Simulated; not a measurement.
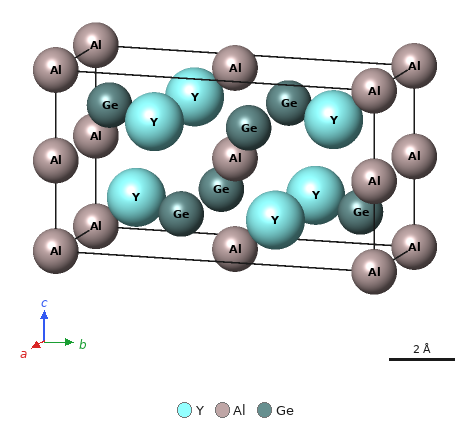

The structure (spheres-only view of the cell 2 times as large as that of the calculation, set on its symmetry axes, seen slightly off an axis).

Band-structure calculation of YAlGe

The run: band-structure calculation of YAlGe (Cmcm, 6 atoms in the cell). Method and program: DFT, PBE, all-electron LAPW, scalar-relativistic, no spin polarisation.

The structure derives from an entry of the Crystallography Open Database.

### Log
```
Y: projections on atomic orbitals take those of the free atom 1s2 2s2 2p6 3s2 3p6 3d10 4s2 4p6 4d1 5s2, of charge +0.00 (hamiltonian.pseudopotentials.projection_atoms)
Al: projections on atomic orbitals take those of the free atom 1s2 2s2 2p6 3s2 3p1, of charge +0.00 (hamiltonian.pseudopotentials.projection_atoms)
Ge: projections on atomic orbitals take those of the free atom 1s2 2s2 2p6 3s2 3p6 3d10 4s2 4p2, of charge +0.00 (hamiltonian.pseudopotentials.projection_atoms)
LAPW: plane waves up to 7.200 Å⁻¹, error target 1.0e-3 eV per atom; small_component_spin mean_spin; Al in spheres of 1.253 Å, 11 of its electrons in bands, Dirac shells []; Ge in spheres of 1.467 Å, 22 of its electrons in bands, Dirac shells []; Y in spheres of 1.468 Å, 27 of its electrons in bands, Dirac shells [] (how accurate: hamiltonian.pseudopotentials.lapw.basis_error, Limitations)
Engine: dft, aarch64-unknown-linux-gnu
Pseudopotentials: kind: all_electron
Pseudopotential: Y, LAPW, valence charge 27, lapw/all_electron/scalar/gaussian/Y, Koelling and Harmon's equation, gaussian nucleus
Pseudopotential: Al, LAPW, valence charge 11, lapw/all_electron/scalar/gaussian/Al, Koelling and Harmon's equation, gaussian nucleus
Pseudopotential: Ge, LAPW, valence charge 22, lapw/all_electron/scalar/gaussian/Ge, Koelling and Harmon's equation, gaussian nucleus
Functional definition: PBE
  parameter kappa = 0.804
  parameter beta = 0.06672455060314922
  exchange = pbe_x(kappa = kappa, mu = beta*pi^2/3)
  correlation = pbe_c(beta = beta)
Crystal: 6 atoms, lattice volume = 121.881 Å³
Basis set: ecut = 197.5230563297776 eV, 783 PW (Γ), FFT grids on a1+a2, a2, a3, exchange–correlation at level 2
Bands: 72, of which v1, the nominal top of the filled ones, is band 60 counted from 1 (59 counted from 0)
Symmetry: 8 space group operations
Space group: Cmcm (ITA 63), of the structure as read, at distance tolerance 5.0e-5 Å
k-points: 100 of 486
Non-local potential: Y, projectors of the file, none
Non-local potential: Al, projectors of the file, none
Non-local potential: Ge, projectors of the file, none
Initial density: superposition of atomic densities (chi_scale 0.1, normalization cell, long waves kept (reshape's long-wave potential 0.01 eV rms))
Initial wavefunctions: plane waves of lowest kinetic energy (no species holds an atomic orbital)
Functional: x = pbe(κ = 0.804, μ = 0.2195149727645171), c = pbe(β = 0.06672455060314922)
iter 1 solved again at ethr=6.58e-4 eV; its pass at ethr=1.00e-1 eV (dr2=7.90e-1 eV) is discarded
SCF iter   1: F=—  HF=-311690.604895 eV  |F-HF|=—  |Δ(HF+E_count)|=         —  Δρ=1.88e-2  dr2=7.90e-1  ethr=6.58e-4  ⟨swp⟩=2.2  Hψ=44357  notcnv=0
preconditioner: auto → Kerker (q_TF=auto, 2.721 Å⁻¹)  [metal: Δε(μ)=0.011 eV  Ē_g=19.207 eV  σ=0.030 eV  W_gap=0.09  n_scr=44 (ndim 8)  ℏωp=24.3 eV  f_vac=0.000  D(μ)=1.56/eV (n_scr^D=4)]
SCF iter   2: F=—  HF=-311690.427115 eV  |F-HF|=—  |Δ(HF+E_count)|=   1.78e-1  Δρ=1.35e-2  dr2=4.65e-1  ethr=6.58e-4  ⟨swp⟩=2.0  Hψ=22702  notcnv=0
SCF iter   3: F=—  HF=-311690.365568 eV  |F-HF|=—  |Δ(HF+E_count)|=   6.15e-2  Δρ=5.28e-3  dr2=7.83e-2  ethr=3.88e-4  ⟨swp⟩=2.0  Hψ=22100  notcnv=0
SCF iter   4: F=—  HF=-311690.334639 eV  |F-HF|=—  |Δ(HF+E_count)|=   3.09e-2  Δρ=3.94e-3  dr2=5.01e-2  ethr=6.52e-5  ⟨swp⟩=2.0  Hψ=21518  notcnv=0
iter 5 solved again at ethr=9.04e-7 eV; its pass at ethr=4.18e-5 eV (dr2=1.09e-3 eV) is discarded
SCF iter   5: F=—  HF=-311690.330335 eV  |F-HF|=—  |Δ(HF+E_count)|=         —  Δρ=7.38e-4  dr2=1.08e-3  ethr=9.04e-7  ⟨swp⟩=2.0  Hψ=37124  notcnv=0
the basis was enlarged: its passes take 273.8 KiB over the memory plan, 2 of 2 planned eigensolver slots
SCF iter   6: F=—  HF=-311690.329315 eV  |F-HF|=—  |Δ(HF+E_count)|=   1.02e-3  Δρ=4.11e-4  dr2=2.86e-4  ethr=9.03e-7  ⟨swp⟩=2.0  Hψ=21519  notcnv=0
SCF iter   7: F=—  HF=-311690.329318 eV  |F-HF|=—  |Δ(HF+E_count)|=   2.84e-6  Δρ=1.94e-4  dr2=5.32e-5  ethr=2.38e-7  ⟨swp⟩=2.0  Hψ=21518  notcnv=0
SCF iter   8: F=—  HF=-311690.329317 eV  |F-HF|=—  |Δ(HF+E_count)|=   8.09e-7  Δρ=4.10e-5  dr2=4.15e-6  ethr=4.43e-8  ⟨swp⟩=2.0  Hψ=21518  notcnv=0
SCF iter   9: F=—  HF=-311690.329315 eV  |F-HF|=—  |Δ(HF+E_count)|=   1.62e-6  Δρ=1.69e-5  dr2=6.47e-7  ethr=3.46e-9  ⟨swp⟩=2.0  Hψ=21518  notcnv=0
SCF iter  10: F=—  HF=-311690.329315 eV  |F-HF|=—  |Δ(HF+E_count)|=   1.60e-7  Δρ=7.69e-6  dr2=1.37e-7  ethr=5.39e-10  ⟨swp⟩=2.0  Hψ=21520  notcnv=0
SCF iter  11: F=-311690.329315 eV  HF=-311690.329315 eV  |F-HF|=1.51e-9  |Δ(HF+E_count)|=   8.91e-9  Δρ=1.55e-6  dr2=4.61e-9  ethr=1.14e-10  ⟨swp⟩=2.0  Hψ=21523  notcnv=0
SCF 1 converged in 11 iterations: F = -311690.329315 eV  dr2 = 4.61e-9
```

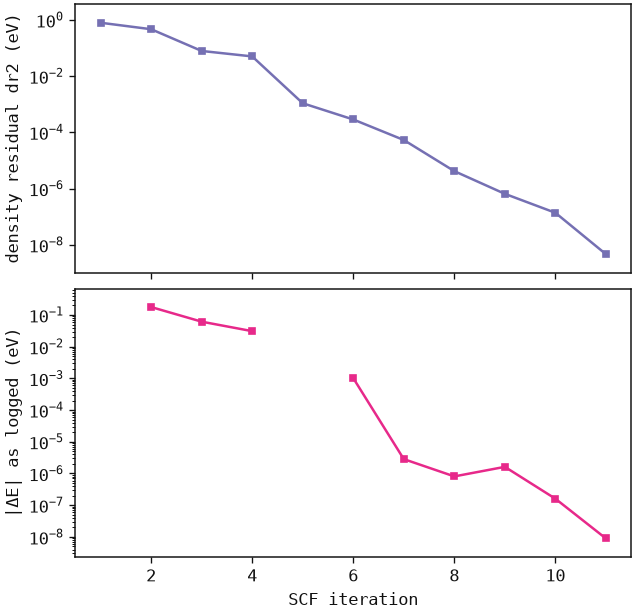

Convergence of the self-consistent field: density residual dr2 and size of the energy change against the SCF iteration. The residual falls at every step.

```
NSCF: frozen V_eff on 113 k-points
SCF converged after 11 iterations
Free energy (F): -311690.329315 eV
Harris-Foulkes:  -311690.329315 eV  (|F-HF|=1.51e-9)
Internal energy: -311690.324878 eV  (E = F + TS)
E sigma→0 (E₀):  -311690.327096 eV
Entropy (-TS):   -0.004438 eV (-0.740 meV/atom)
Fermi energy:    12.543123 eV
--- Per-component energies (eV) ---
  E_band       = -8943.435103
  E_kinetic    = 319874.171528
  E_xc         = -11328.969474
  E_electrostatic = -620235.526931  (all electrons and nuclei)
  E_smearing   = -0.004438  (= −TS)
  E_closure    = 0.000000  (closes the sum)
  E_atoms      = -311660.629480  (free atoms, spherical and without spin; not in F)
  Σ components = -311690.329315   (vs F -311690.329315, Δ=0.00e0)
  Basis errors (estimates in eV, not in F): energy 3.0e-4 per atom: plane waves 2.6e-4 (1.4e-4 summed), levels above the bands 9.4e-76, relativity 2.5e-8, radial functions 4.1e-5, core shells 5.4e-7; eigenvalues (radial functions only) 1.4e-6; not estimated: angular momenta, meshes, grids; target (lapw.basis_error) 1.0e-3; muffin-tin radii Al 1.253 Å, Ge 1.467 Å, Y 1.468 Å
--- Forces (eV/Å), atoms counted from 1 ---
  atom   1  Y      0.00000000     0.02133404     0.00000000
  atom   2  Y      0.00000000    -0.02133404     0.00000000
  atom   3  Al     0.00000000    -0.00000000    -0.00000000
  atom   4  Al     0.00000000     0.00000000     0.00000000
  atom   5  Ge     0.00000000    -0.01743044     0.00000000
  atom   6  Ge     0.00000000     0.01743044     0.00000000
  max |Σ_I F_I| component: 3.47e-18 eV/Å
--- Stress (GPa, compression-positive) ---
        0.919485       0.000000       0.000000
        0.000000       0.753456       0.000000
        0.000000       0.000000       0.783209
  P = ⅓ Tr σ = 0.8187 GPa (8.187 kbar)
--- Band table (eV; the first three rows and the last of 100) ---
  k-point 0: bands = ["-268.2879", "-268.2879", "-268.2856", "-268.2856", "-268.2759", "-268.2759", "-150.6313", "-150.6313", "-132.8974", "-132.8974", "-132.8937", "-132.8937", "-132.8870", "-132.8870", "-132.8865", "-132.8865", "-132.8851", "-132.8851", "-97.7812", "-97.7812", "-97.7529", "-97.7529", "-97.7436", "-97.7436", "-90.8595", "-90.8587", "-52.3403", "-52.3335", "-52.3326", "-52.3318", "-52.2998", "-52.2970", "-29.8682", "-29.8406", "-11.5636", "-11.5530", "-11.5519", "-11.5513", "-11.5439", "-11.5409", "-11.5199", "-11.5168", "-11.5102", "-11.5029", "-10.0369", "-9.9581", "-9.9532", "-9.8575", "-9.7934", "-9.7665", "1.6759", "3.8298", "7.5326", "8.9315", "9.9069", "10.1446", "10.7175", "10.8287", "10.8399", "11.8211", "13.3162", "13.7366", "14.7836", "14.8343", "15.3512", "15.4892", "16.2193", "16.5739", "16.6393", "16.7480", "17.4183", "17.5328"]
  k-point 1: bands = ["-268.2879", "-268.2879", "-268.2856", "-268.2856", "-268.2759", "-268.2759", "-150.6313", "-150.6313", "-132.8974", "-132.8974", "-132.8937", "-132.8937", "-132.8870", "-132.8870", "-132.8865", "-132.8865", "-132.8851", "-132.8851", "-97.7812", "-97.7812", "-97.7529", "-97.7529", "-97.7436", "-97.7436", "-90.8594", "-90.8587", "-52.3397", "-52.3334", "-52.3327", "-52.3323", "-52.2997", "-52.2972", "-29.8664", "-29.8424", "-11.5639", "-11.5537", "-11.5533", "-11.5518", "-11.5434", "-11.5409", "-11.5195", "-11.5159", "-11.5118", "-11.5025", "-10.0324", "-9.9662", "-9.9419", "-9.8513", "-9.8018", "-9.7725", "1.7944", "3.6457", "7.6252", "9.0454", "9.9675", "10.0789", "10.3763", "10.7313", "11.5088", "11.5322", "13.2686", "13.8983", "14.4437", "14.9115", "15.0412", "15.2459", "16.1809", "16.4525", "16.8304", "17.1341", "17.4877", "17.6329"]
  k-point 2: bands = ["-268.2879", "-268.2879", "-268.2856", "-268.2856", "-268.2759", "-268.2759", "-150.6313", "-150.6313", "-132.8974", "-132.8974", "-132.8937", "-132.8937", "-132.8870", "-132.8870", "-132.8865", "-132.8865", "-132.8851", "-132.8851", "-97.7812", "-97.7812", "-97.7529", "-97.7529", "-97.7436", "-97.7436", "-90.8593", "-90.8589", "-52.3381", "-52.3338", "-52.3333", "-52.3328", "-52.2992", "-52.2978", "-29.8613", "-29.8475", "-11.5640", "-11.5579", "-11.5538", "-11.5528", "-11.5423", "-11.5410", "-11.5185", "-11.5146", "-11.5123", "-11.5037", "-10.0215", "-9.9853", "-9.9098", "-9.8343", "-9.8273", "-9.7888", "2.1307", "3.1839", "7.9443", "9.0904", "9.6288", "10.1600", "10.4424", "10.9893", "11.0679", "11.8688", "13.4241", "13.5799", "14.1844", "14.3585", "14.8087", "15.7953", "16.2618", "16.6130", "16.9682", "17.1440", "17.2744", "17.3380"]
  k-point 99: bands = ["-268.2879", "-268.2879", "-268.2856", "-268.2856", "-268.2759", "-268.2759", "-150.6313", "-150.6313", "-132.8974", "-132.8974", "-132.8937", "-132.8937", "-132.8870", "-132.8870", "-132.8865", "-132.8865", "-132.8851", "-132.8851", "-97.7812", "-97.7812", "-97.7529", "-97.7529", "-97.7436", "-97.7436", "-90.8591", "-90.8591", "-52.3359", "-52.3359", "-52.3331", "-52.3331", "-52.2985", "-52.2985", "-29.8542", "-29.8542", "-11.5611", "-11.5611", "-11.5489", "-11.5489", "-11.5429", "-11.5429", "-11.5212", "-11.5212", "-11.5075", "-11.5075", "-10.0323", "-10.0323", "-9.8491", "-9.8491", "-9.8171", "-9.8171", "3.0532", "3.0532", "6.9800", "6.9800", "10.7804", "10.7804", "11.0542", "11.0542", "12.1891", "12.1891", "13.6815", "13.6815", "13.8370", "13.8370", "14.5700", "14.5700", "15.7021", "15.7021", "15.9191", "15.9191", "17.3562", "17.3562"]
--- Löwdin populations: 6 sites ---
  site symbol       q [e]
     0      Y     38.5786
     1      Y     38.5786
     2     Al     13.0161
     3     Al     13.0161
     4     Ge     32.3315
     5     Ge     32.3315
  spilling = 0.000879 (of n_electrons = 168.000000)
```

### File dos.tsv
```
# E-E_F[eV]	g_bin_mean(E)[states/eV]	N(E)
# format = dft-dos/2
# fermi_ev = 12.543123
# fermi_mp_grid = 9 9 6
# fermi_mp_shift = 0 0 0
# tetrahedron_fermi_ev = 12.539271
# g_bin_mean(E): the states in a bin one row spacing wide, centred on E, divided by that spacing. States that the method places at a single energy (under output.dos.method: tetrahedron, those of a tetrahedron whose four corners have one energy) are counted whole in the row whose bin holds that energy (on the edge of two bins, in the lower row). The sum of g_bin_mean over a run of rows, times the row spacing, is the number of states from half a spacing under the first of them to half a spacing over the last (a plain sum, not the trapezoid rule).
-14.000000	0.000000e0	1.000000e2
-13.800000	0.000000e0	1.000000e2
-13.600000	0.000000e0	1.000000e2
-13.400000	0.000000e0	1.000000e2
-13.200000	0.000000e0	1.000000e2
-13.000000	0.000000e0	1.000000e2
-12.800000	0.000000e0	1.000000e2
-12.600000	0.000000e0	1.000000e2
-12.400000	0.000000e0	1.000000e2
-12.200000	0.000000e0	1.000000e2
-12.000000	0.000000e0	1.000000e2
-11.800000	0.000000e0	1.000000e2
-11.600000	0.000000e0	1.000000e2
-11.400000	0.000000e0	1.000000e2
-11.200000	0.000000e0	1.000000e2
-11.000000	0.000000e0	1.000000e2
-10.800000	1.363551e-1	1.000024e2
-10.600000	4.741638e-1	1.000691e2
-10.400000	7.554423e-1	1.001899e2
-10.200000	1.118092e0	1.003739e2
-10.000000	1.271101e0	1.006206e2
-9.800000	1.356339e0	1.008843e2
-9.600000	1.488974e0	1.011673e2
-9.400000	1.761620e0	1.014820e2
-9.200000	1.984452e0	1.018895e2
-9.000000	1.839373e0	1.022529e2
-8.800000	2.370075e0	1.026625e2
-8.600000	1.837648e0	1.031076e2
-8.400000	1.431978e0	1.034283e2
-8.200000	1.325606e0	1.037011e2
-8.000000	8.487824e-1	1.039576e2
-7.800000	0.000000e0	1.040000e2
-7.600000	0.000000e0	1.040000e2
-7.400000	0.000000e0	1.040000e2
-7.200000	2.441263e-1	1.040000e2
-7.000000	5.659797e-1	1.041113e2
-6.800000	5.760415e-1	1.042192e2
-6.600000	6.045201e-1	1.043356e2
-6.400000	6.782981e-1	1.044649e2
-6.200000	6.764092e-1	1.046009e2
-6.000000	7.225776e-1	1.047398e2
-5.800000	9.397039e-1	1.048967e2
-5.600000	1.400832e0	1.051311e2
-5.400000	1.995508e0	1.054625e2
-5.200000	2.469214e0	1.059225e2
-5.000000	2.656928e0	1.064545e2
-4.800000	2.193856e0	1.069223e2
-4.600000	1.904702e0	1.073617e2
-4.400000	1.266768e0	1.076600e2
-4.200000	8.524576e-1	1.078693e2
-4.000000	1.052376e0	1.080423e2
-3.800000	2.193740e0	1.083264e2
-3.600000	2.552907e0	1.088858e2
-3.400000	1.944894e0	1.093086e2
-3.200000	2.136171e0	1.096932e2
-3.000000	2.543306e0	1.101735e2
-2.800000	3.647064e0	1.107653e2
-2.600000	2.892268e0	1.114924e2
-2.400000	2.663257e0	1.120305e2
-2.200000	2.815326e0	1.125325e2
-2.000000	3.853698e0	1.131951e2
-1.800000	4.977912e0	1.140646e2
-1.600000	4.092007e0	1.150760e2
-1.400000	4.407420e0	1.158570e2
-1.200000	3.999078e0	1.167560e2
-1.000000	3.974912e0	1.175029e2
-0.800000	2.869437e0	1.182107e2
-0.600000	2.344874e0	1.187130e2
-0.400000	2.310397e0	1.191705e2
-0.200000	2.158930e0	1.196321e2
0.000000	1.653543e0	1.200062e2
0.200000	1.504255e0	1.203163e2
0.400000	1.379577e0	1.205997e2
0.600000	1.914415e0	1.209081e2
0.800000	3.548555e0	1.214528e2
1.000000	3.613601e0	1.221876e2
1.200000	4.022710e0	1.229280e2
1.400000	3.103145e0	1.237270e2
1.600000	2.836762e0	1.242371e2
1.800000	4.364009e0	1.249699e2
2.000000	4.433639e0	1.258798e2
2.200000	4.573522e0	1.268155e2
2.400000	4.549499e0	1.276910e2
2.600000	3.915258e0	1.285267e2
2.800000	4.375932e0	1.293282e2
3.000000	4.822999e0	1.302906e2
3.200000	4.426693e0	1.312050e2
3.400000	4.483653e0	1.321120e2
3.600000	4.821703e0	1.329954e2
3.800000	5.165679e0	1.340027e2
4.000000	6.064335e0	1.351541e2
4.200000	5.801023e0	1.363319e2
4.400000	6.101512e0	1.375757e2
4.600000	4.177058e0	1.385959e2
4.800000	4.592795e0	1.393601e2
5.000000	4.746735e0	1.403665e2
5.200000	5.391190e0	1.413700e2
5.400000	5.156414e0	1.424809e2
5.600000	2.721089e0	1.432608e2
5.800000	1.694319e0	1.436681e2
6.000000	7.161325e-1	1.439210e2
6.200000	1.503510e-1	1.439943e2
6.400000	0.000000e0	1.440000e2
6.600000	0.000000e0	1.440000e2
6.800000	0.000000e0	1.440000e2
7.000000	0.000000e0	1.440000e2
7.200000	0.000000e0	1.440000e2
7.400000	0.000000e0	1.440000e2
7.600000	0.000000e0	1.440000e2
7.800000	0.000000e0	1.440000e2
8.000000	0.000000e0	1.440000e2
```

### File populations.tsv
```
# site	symbol	l	j	q
# orbitals = lowdin
# n_electrons = 168.000000
# spilling = 0.000879
# projection_atom_Y: 1s2 2s2 2p6 3s2 3p6 3d10 4s2 4p6 4d1 5s2
# projection_atom_Al: 1s2 2s2 2p6 3s2 3p1
# projection_atom_Ge: 1s2 2s2 2p6 3s2 3p6 3d10 4s2 4p2
0	Y	0_1S	-	1.999997
0	Y	0_2S	-	1.999838
0	Y	0_3S	-	1.997010
0	Y	0_4S	-	1.942047
0	Y	0_5S	-	0.397550
0	Y	1_2P	-	6.000000
0	Y	1_3P	-	5.999901
0	Y	1_4P	-	5.977564
0	Y	2_3D	-	9.999971
0	Y	2_4D	-	2.264681
1	Y	0_1S	-	1.999997
1	Y	0_2S	-	1.999838
1	Y	0_3S	-	1.997010
1	Y	0_4S	-	1.942047
1	Y	0_5S	-	0.397550
1	Y	1_2P	-	6.000000
1	Y	1_3P	-	5.999901
1	Y	1_4P	-	5.977564
1	Y	2_3D	-	9.999971
1	Y	2_4D	-	2.264681
2	Al	0_1S	-	1.999824
2	Al	0_2S	-	1.984567
2	Al	0_3S	-	0.919440
2	Al	1_2P	-	5.995500
2	Al	1_3P	-	2.116739
3	Al	0_1S	-	1.999824
3	Al	0_2S	-	1.984567
3	Al	0_3S	-	0.919440
3	Al	1_2P	-	5.995500
3	Al	1_3P	-	2.116739
4	Ge	0_1S	-	1.999986
4	Ge	0_2S	-	1.999317
4	Ge	0_3S	-	1.984869
4	Ge	0_4S	-	1.315438
4	Ge	1_2P	-	5.999989
4	Ge	1_3P	-	5.996116
4	Ge	1_4P	-	3.041696
4	Ge	2_3D	-	9.994085
5	Ge	0_1S	-	1.999986
5	Ge	0_2S	-	1.999317
5	Ge	0_3S	-	1.984869
5	Ge	0_4S	-	1.315438
5	Ge	1_2P	-	5.999989
5	Ge	1_3P	-	5.996116
5	Ge	1_4P	-	3.041696
5	Ge	2_3D	-	9.994085
```

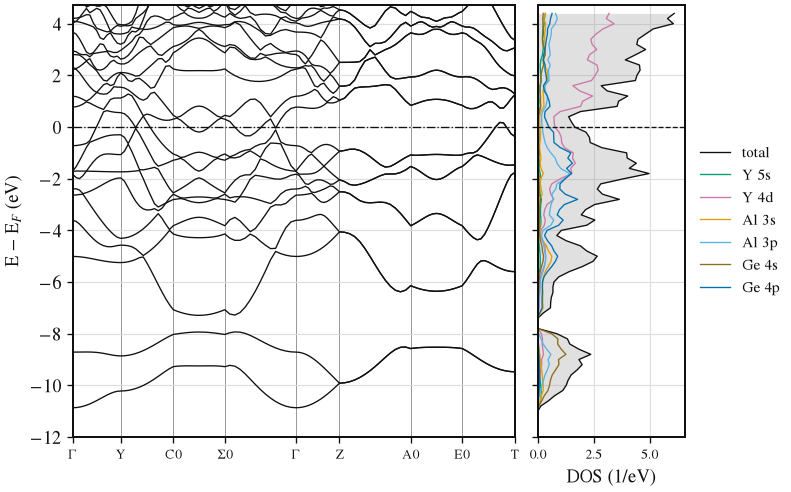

Band structure along Γ–Y–C0–Σ0–Γ–Z–A0–E0–T and density of states (projected on atomic shells), with energies from the Fermi level. Bands cross the Fermi level: a metal at this level of theory.

The run was set up as follows.

### The input
```yaml
crystal:
  lattice:
    - [2.0252, -5.22, 0.0]
    - [2.0252, 5.22, 0.0]
    - [0.0, 0.0, 5.7646]
  atoms:
    - { symbol: "Y", position: [0.6901, 0.3099, 0.75] }
    - { symbol: "Y", position: [0.3099, 0.6901, 0.25] }
    - { symbol: Al, position: [0.0, 0.0, 0.5] }
    - { symbol: Al, position: [0.0, 0.0, 0.0] }
    - { symbol: Ge, position: [0.3942, 0.6058, 0.75] }
    - { symbol: Ge, position: [0.6058, 0.3942, 0.25] }
kpoints:
  mp_grid: { grid: [9, 9, 6] }
  band_path:
    path:
      - [0.0, 0.0, 0.0]
      - [-0.5, 0.5, 0.0]
      - [-0.2876300539, 0.7123699461, 0.0]
      - [0.2876300539, 0.2876300539, 0.0]
      - [0.0, 0.0, 0.0]
      - [0.0, 0.0, 0.5]
      - [0.2876300539, 0.2876300539, 0.5]
      - [-0.2876300539, 0.7123699461, 0.5]
      - [-0.5, 0.5, 0.5]
    npoints: 14
scf:
  occupations: { method: fermi_dirac, width: 0.03 }
hamiltonian:
  xc: pbe
  pseudopotentials: { kind: all_electron, lapw: { basis_error: 0.001 } }
output:
  forces: true
  stress: true
  eigenvalues: true
  populations: true
  dos: { projected: true, de: 0.2, e_range: [-14, 8] }
```

Command:
```bash
dft run input.yaml --threads 2 --pin off --max-ram 6144MiB --backend cpu --events-out ev --progress --plain --runs-dir out
```

### Key numbers

| quantity | value |
| --- | --- |
| outcome | converged |
| space group (tolerance 0.01 Å) | Cmcm (63) |
| electrons in bands | 120 |
| free energy | −311690.3293 eV |
| Fermi energy | 12.543 eV |
| pressure | 0.82 GPa |
| electronic character | metal |
| largest force (length of the vector) | 0.021 eV/Å |
| hardware | 2 threads of an Arm (aarch64) CPU, shared host |
| wall time | 2.4 min (CPU time 4.8 min) |
| peak memory | 1.3 GiB |
